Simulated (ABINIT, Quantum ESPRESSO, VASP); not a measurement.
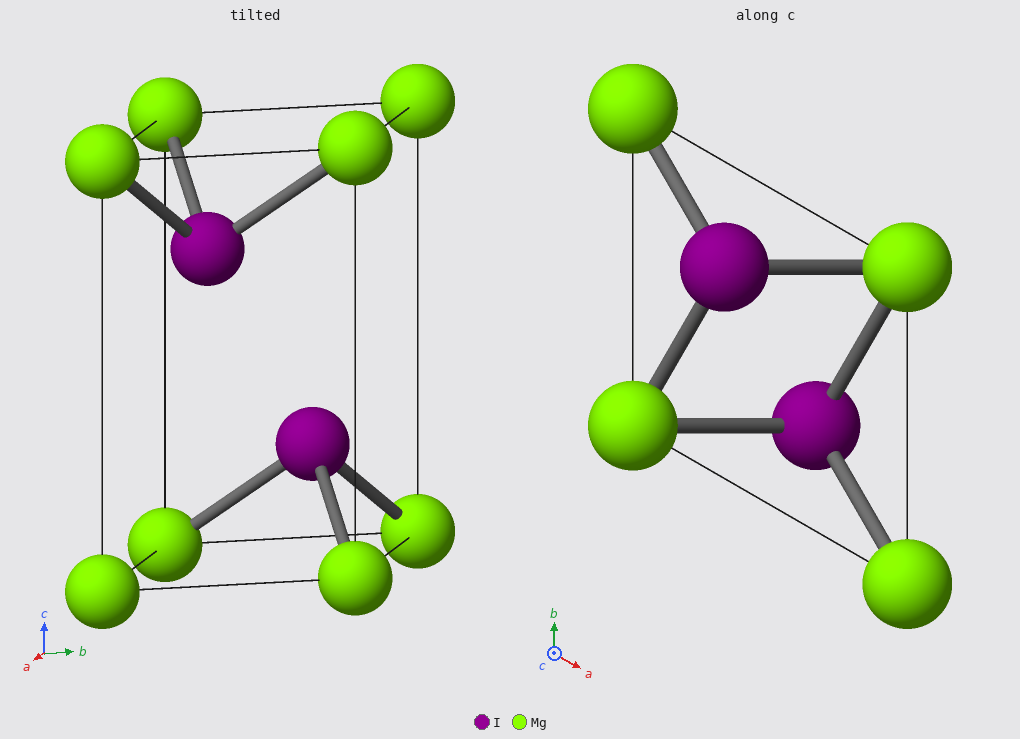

MgI2, cadmium iodide (CdI₂, 1T) type, space group P-3m1 (No. 164), a = 4.140 Å, b = 4.140 Å, c = 6.880 Å, α = 90.00°, β = 90.00°, γ = 120.00° (34.04 Å³/atom). Shown here is a ball-and-stick view of the crystal, taken slightly off an axis and along the c axis. The wireframe shows the conventional unit cell. The cell is a structure as deposited in the Crystallography Open Database.

The cell was scaled uniformly, at fixed shape and fractional positions, in three programs or potential sets. Alike in all runs: functional PBE; k mesh 8 × 8 × 4 on the run's cell of 3 atoms; occupations fermi-dirac, width 0.05 eV; no spin polarisation; no spin-orbit coupling.

Energies from Quantum ESPRESSO (SSSP 1.3 efficiency):

| volume (Å³/atom) | E − E(lowest point) (meV/atom) |
| --- | --- |
| 31.998 | 20.66 |
| 32.679 | 10.90 |
| 33.360 | 4.42 |
| 34.041 | 0.89 |
| 34.722 | 0.00 |
| 35.402 | 1.49 |
| 36.083 | 5.11 |

### What equilibrium volume and bulk modulus do these points give?

V0 = 34.62 Å³/atom, B0 = 28.9 GPa and B0′ = 4.5. V0 lies 1.7 % above the volume of the cell as given.

The same fit in all programs:

| program | V0 (Å³/atom) | B0 (GPa) | B0′ |
| --- | --- | --- | --- |
| Quantum ESPRESSO (SSSP 1.3 efficiency) | 34.62 | 28.9 | 4.5 |
| ABINIT (JTH PAW PBE v2.0) | 34.80 | 29.5 | 3.3 |
| VASP (PBE potentials, release 64 I, Mg) | ? | ? | ? |

### Estimate the row of VASP (PBE potentials, release 64 I, Mg).

V0 = 34.72 Å³/atom, B0 = 28.7 GPa and B0′ = 4.4. The other rows span 34.62 to 34.80 Å³/atom and 28.9 to 29.5 GPa.

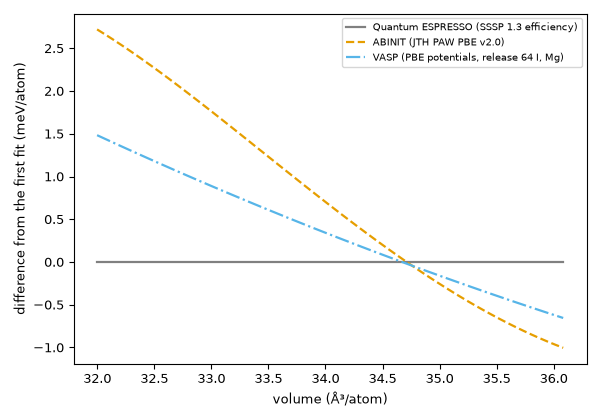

Each fitted curve, counted from its own minimum, less that of Quantum ESPRESSO (SSSP 1.3 efficiency). With one functional throughout, the spread comes from potentials, basis sets and numerical settings; B0′ is uncertain by a few tenths over so narrow a range. Here it spreads more widely, for reasons not traced.

Caveat: the cell was scaled at fixed shape and fractional positions, which overstates the stiffness of a crystal with free parameters, most of all of layers and chains; GGAs such as PBE, without a dispersion term, bind van der Waals layers too weakly, while LDA tends to overbind them.

Wall times with 3 atoms in the input: PBE equation of state in Quantum ESPRESSO, 4.6 min on one thread of Arm Neoverse V1. The hosts were shared with other jobs. Quantum ESPRESSO was version 7.5.
